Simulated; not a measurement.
**SnWO4: density, localisation and related maps**

```cif
data_structure
_symmetry_space_group_name_H-M 'P 1'
_symmetry_Int_Tables_number 1
_cell_length_a 5.5945
_cell_length_b 11.7027
_cell_length_c 4.9880
_cell_angle_alpha 90.000
_cell_angle_beta 90.000
_cell_angle_gamma 90.000
_cell_volume 326.57
loop_
_atom_site_label
_atom_site_type_symbol
_atom_site_fract_x
_atom_site_fract_y
_atom_site_fract_z
_atom_site_occupancy
Sn1 Sn 0.25000 0.00000 0.21917 1
Sn2 Sn 0.25000 0.50000 0.28083 1
Sn3 Sn 0.75000 0.00000 0.78083 1
Sn4 Sn 0.75000 0.50000 0.71917 1
W1 W 0.65395 0.25000 0.25000 1
W2 W 0.84605 0.75000 0.25000 1
W3 W 0.34605 0.75000 0.75000 1
W4 W 0.15395 0.25000 0.75000 1
O1 O 0.36568 0.29726 0.00099 1
O2 O 0.13432 0.70274 0.00099 1
O3 O 0.36568 0.20274 0.49901 1
O4 O 0.13432 0.79726 0.49901 1
O5 O 0.63432 0.70274 0.99901 1
O6 O 0.86568 0.29726 0.99901 1
O7 O 0.63432 0.79726 0.50099 1
O8 O 0.86568 0.20274 0.50099 1
O9 O 0.09390 0.39556 0.60015 1
O10 O 0.40610 0.60444 0.60015 1
O11 O 0.09390 0.10444 0.89985 1
O12 O 0.40610 0.89556 0.89985 1
O13 O 0.90610 0.60444 0.39985 1
O14 O 0.59390 0.39556 0.39985 1
O15 O 0.90610 0.89556 0.10015 1
O16 O 0.59390 0.10444 0.10015 1
```

Space group Pnna.

All numbers below come from DFT PBEsol, spin-orbit coupling, plane waves, PAW.

Core electrons are frozen (PAW), and the valence fields are smoothed inside the atomic spheres.

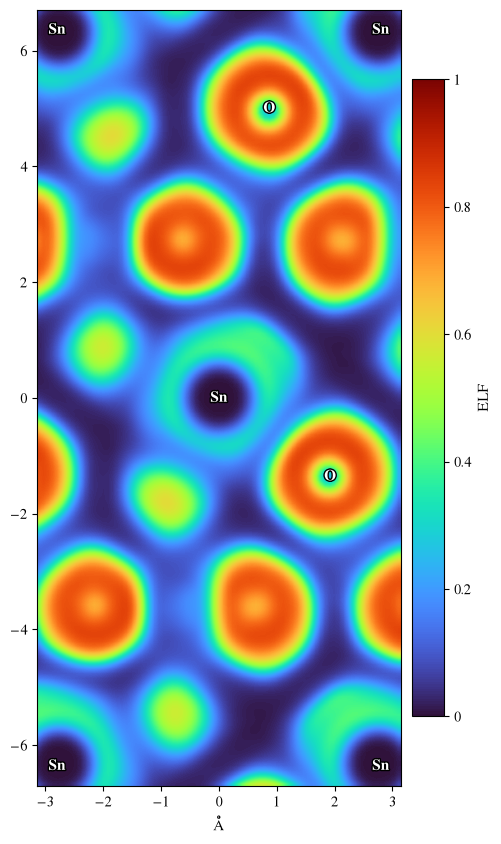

Figure 1. Electron localisation function on the (011) plane of the conventional cell.

Interpret the plot.

Answer. The plane passes through Sn and O nuclei. Atoms just off the plane (O, 0.4 Å away) can leave unmarked features too. Sn–O (2.36 Å): the ELF peaks at about 0.85 in the valence shell of O, 0.6 Å from its nucleus, and drops to about 0.20 between the two atoms: no shared electron pair shows on this line.

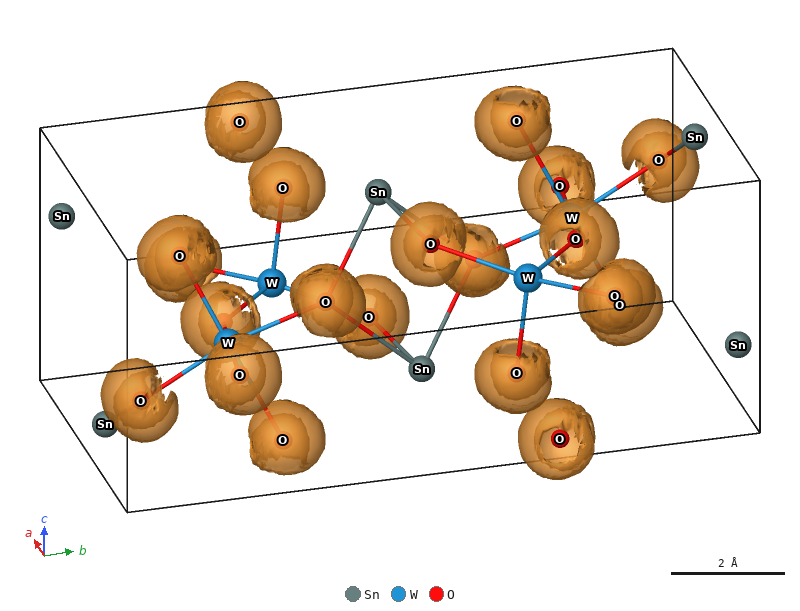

Figure 2. Isosurface of the ELF at 0.8 (orange), seen at an oblique angle. Only the valence region is drawn (cores and ρ < 0.01 e/Å³ removed). Sticks mark near contacts.

Describe the localisation domains.

Answer. The surface consists of 16 regions wrapped around O (the valence shell of each), counted in one cell of 24 atoms. Any copies at cell faces, edges or corners count once. Along the contacts the grid gives the following. W–O (1.81 Å): the ELF peaks at about 0.80 in the valence shell of O, 0.5 Å from its nucleus, and drops to about 0.30 between the two atoms. Sn–O (2.19 Å): the ELF peaks at about 0.80 in the valence shell of O, 0.6 Å from its nucleus, and is about 0.20 at the midpoint (no shared electron pair shows on this line).

Does the calculation make it a metal, or give it a gap?

Answer. It is gapped, with a Kohn–Sham gap of 1.1 eV at the computed k-points, an upper bound to the gap of this method.

Run time: the PBEsol single point with spin-orbit coupling behind this (24 atoms in its input) took 9.5 min on 8 threads of AMD EPYC 9R14 (Zen 4), with a peak memory of 17 GiB. Launch command: `dft run input.yaml --threads 8 --pin off --max-ram 22528MiB --backend cpu --events-out ev --progress --plain --runs-dir out`. The host was shared with other jobs. The program was a development build.
